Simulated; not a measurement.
# Calculations on CoO

Part 1: One mode

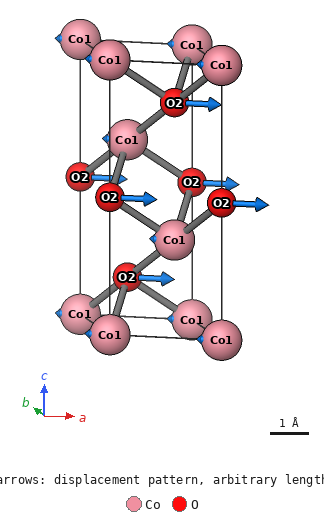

One vibrational mode of crystalline CoO at the zone centre. Displacements are drawn as blue arrows; their common scale and sign are arbitrary. The picture is a ball-and-stick view of the conventional cell (3 times the calculation's cell), seen slightly off an axis. Lengths and directions refer to the drawn axes.

Level of theory: DFT PBE+U, scalar-relativistic, plane waves, PAW.

Input
```yaml
crystal:
  lattice:
    - [1.5369143799, 0.8873379309, 2.4734269504]
    - [-1.5369143799, 0.8873379309, 2.4734269504]
    - [0.0, -1.7746758619, 2.4734269504]
  atoms:
    - { symbol: Co, position: [0.0, 0.0, 0.0], spin: 2.88 }
    - { symbol: O, position: [0.5, 0.5, 0.5], spin: 0.24 }
basis:
  ecutwfc: 420
kpoints:
  mp_grid: { grid: [12, 12, 12] }
hamiltonian:
  xc: pbe
  hubbard: { sites: [{ species: Co, l: d, u_eff: 3.32 }] }
scf:
  occupations: { method: gaussian, width: 0.02 }
output:
  eigenvalues: true
  populations: true
magnetization:
  spin_polarized: true
phonons:
  method: dfpt
  dielectric: true
  rigid_motions: translations
  eigenvectors: true
```

Command:
```bash
dft run input.yaml --threads 1 --pin off --max-ram 3072MiB --backend cpu --events-out ev --progress --plain --runs-dir out
```

Frequencies are those without the non-analytic (LO–TO) term.

Give the symmetry, activity and frequency of this mode.

This is the E_u mode (doubly degenerate; one member of the set is drawn) at 300 cm⁻¹, the highest optical level, infrared-active by symmetry. The O sublattice moves against the Co sublattice, along a; the kinetic energy is shared as O 79 %, Co 21 %. Its infrared intensity is 20 (D/Å)²/amu for the set.

Part 2: Softest mode

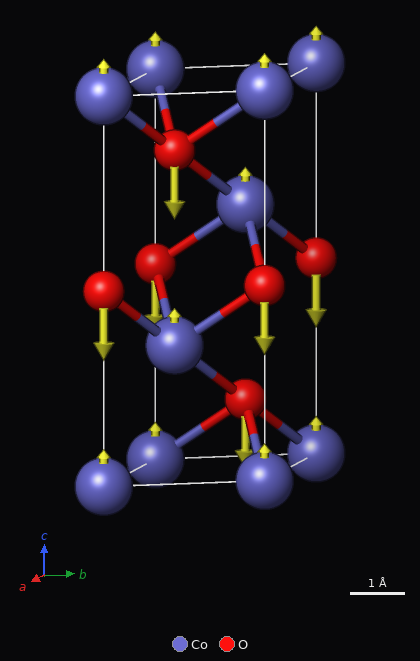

The lowest optical mode of a crystal of CoO at 0.98 times its rest volume, space group R-3m (No. 166), at the zone centre. The yellow arrows are the displacements of the atoms (eigenvector over the root of the mass), of arbitrary overall length and sign. A ball-and-stick model of the conventional cell (3 times the calculation's cell), seen from a free direction. Lengths and directions refer to the drawn axes.

Level of theory: DFT PBE+U, scalar-relativistic, plane waves, PAW. Settings: plane-wave cutoff 420 eV; k-point mesh 12 × 12 × 12; occupations gaussian; smearing width 0.02 eV; U Co 3.32 eV; collinear spin.

Frequencies are those without the non-analytic (LO–TO) term.

**Is this crystal at a minimum with respect to the drawn distortion?**

Yes: this softest mode has a real frequency, and so have all others here. That speaks for this wave vector alone: the rest of the zone isn't judged here. This is the A₂u mode at 29.5 meV, the lowest optical level, infrared-active by symmetry. The O sublattice moves against the Co sublattice, along c; the kinetic energy is shared as O 79 %, Co 21 %. Its infrared intensity is 12 (D/Å)²/amu.

Part 3: Softest mode

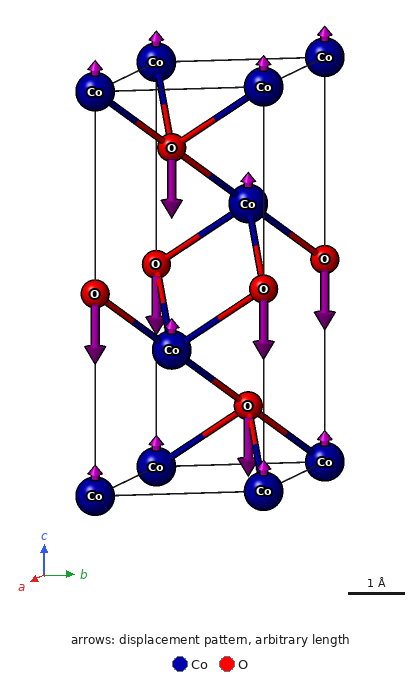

The lowest optical mode of crystalline CoO at 1.02 times its rest volume, space group R-3m (No. 166), at the zone centre. The purple arrows give the relative displacements of the atoms. A ball-and-stick model of the conventional cell (3 times the calculation's cell), seen slightly off an axis. Lengths and directions refer to the drawn axes.

These are results of DFT PBE+U, scalar-relativistic, plane waves, PAW, not measurements.

Input file:
```yaml
crystal:
  lattice:
    - [1.5470929174, 0.8932145123, 2.4898077388]
    - [-1.5470929174, 0.8932145123, 2.4898077388]
    - [0.0, -1.7864290247, 2.4898077388]
  atoms:
    - { symbol: Co, position: [0.0, 0.0, 0.0], spin: 2.89 }
    - { symbol: O, position: [0.5, 0.5, 0.5], spin: 0.24 }
basis:
  ecutwfc: 420
kpoints:
  mp_grid: { grid: [12, 12, 12] }
hamiltonian:
  xc: pbe
  hubbard: { sites: [{ species: Co, l: d, u_eff: 3.32 }] }
scf:
  occupations: { method: gaussian, width: 0.02 }
output:
  eigenvalues: true
  populations: true
magnetization:
  spin_polarized: true
phonons:
  method: dfpt
  dielectric: true
  rigid_motions: translations
  eigenvectors: true
```

Command:
```bash
dft run input.yaml --threads 1 --pin off --max-ram 3072MiB --backend cpu --events-out ev --progress --plain --runs-dir out
```

Frequencies are those without the non-analytic (LO–TO) term.

> Is this crystal at a minimum with respect to the drawn distortion?

Yes: this softest mode has a real frequency, and so have all others here. That speaks for this wave vector alone: the rest of the zone isn't judged here. This is the A₂u mode at 197 cm⁻¹, the lowest optical level, infrared-active by symmetry. The O sublattice moves against the Co sublattice, along c; the kinetic energy is shared as O 79 %, Co 21 %. Its infrared intensity is 12 (D/Å)²/amu.

Timing: 3 timed runs behind this (PBE+U phonon) needed 7.1 to 7.6 min of wall time each, on one thread of Intel Xeon Platinum 8488C (Sapphire Rapids). The hosts were shared with other jobs. The program was a development build.
